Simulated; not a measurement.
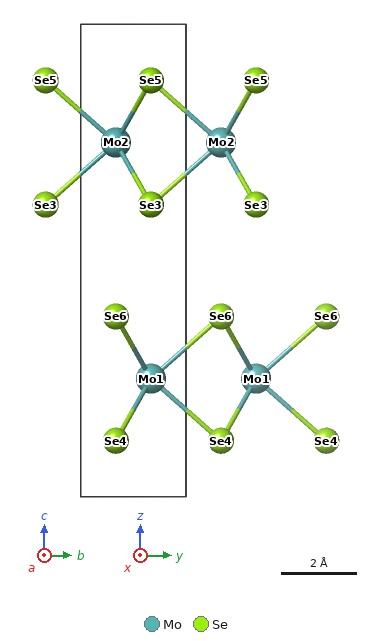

A scan of solid MoSe₂ (P6_3/mmc): the ratio of the cell's length along z to its lengths across, counted as 1 for the reference, is changed at fixed volume (a c/a path), with the atoms kept at their fractional coordinates. x, y and z are the Cartesian axes of the input. The picture shows the reference cell. Style: ball-and-stick. Shown: the cell of the calculation, repeated 2 × 2 × 1 with one cell outlined, along the a axis.

Level of theory: DFT PBE+D3(BJ), scalar-relativistic, plane waves, PAW. Settings: plane-wave cutoff 420 eV; k-point mesh 12 × 12 × 4; occupations gaussian; smearing width 0.05 eV; no spin polarisation. Energies (free energies at the smearing named) are counted from the relaxed crystal.

```
Mo Se
1.0
     3.27620    0.00000    0.00000
    -1.63810    2.83727    0.00000
     0.00000    0.00000   12.73177
Mo Se
2 4
Direct
  0.33333 0.66667 0.25000
  0.66667 0.33333 0.75000
  0.33333 0.66667 0.61848
  0.66667 0.33333 0.11848
  0.33333 0.66667 0.88152
  0.66667 0.33333 0.38152
```

Give the energy at each point (the relative ratio: 0.80, 0.85, 0.92, 0.96, 1.00, 1.05, 1.10, 1.20, 1.30).

Answer.
| axial ratio over its reference value | energy change (meV/atom) |
| --- | --- |
| 0.80 | 295 |
| 0.85 | 161 |
| 0.92 | 44 |
| 0.96 | 10 |
| 1.00 | 0 |
| 1.05 | 16 |
| 1.10 | 59 |
| 1.20 | 219 |
| 1.30 | 448 |

Of the computed points the lowest is at the relative ratio 1.00, 0 meV/atom. At the ends of the scan the energy is 295 meV/atom (0.80) and 448 meV/atom (1.30). The distortion keeps the space group P6_3/mmc. At the relative ratio 1.30 the cell of the drawing goes a 3.276 → 3.002 Å, b 3.276 → 3.002 Å, c 12.732 → 15.165 Å. The band gap on the mesh, 0.77 eV in the reference, closes at 0.80, 0.85, 1.30.

The computed profile:

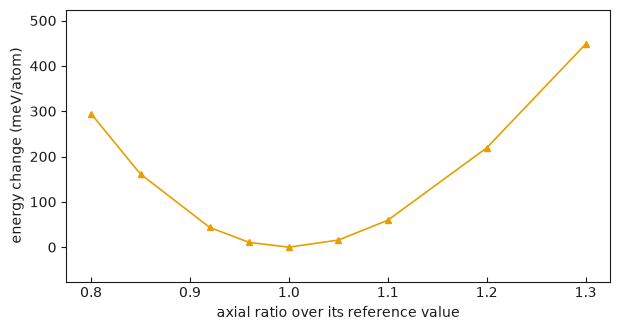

Time and hardware: 9 of the runs behind this (PBE+D3(BJ) single point; inputs of 6 atoms) needed 5.5 to 6.1 s of wall time each (median 5.8 s), on one thread of AMD EPYC 9R45 (Zen 5). Launch command: `dft run input.yaml --threads 1 --pin off --max-ram 2560MiB --backend cpu --events-out ev --progress --plain --runs-dir out`. The hosts were shared, and the program was a development build.
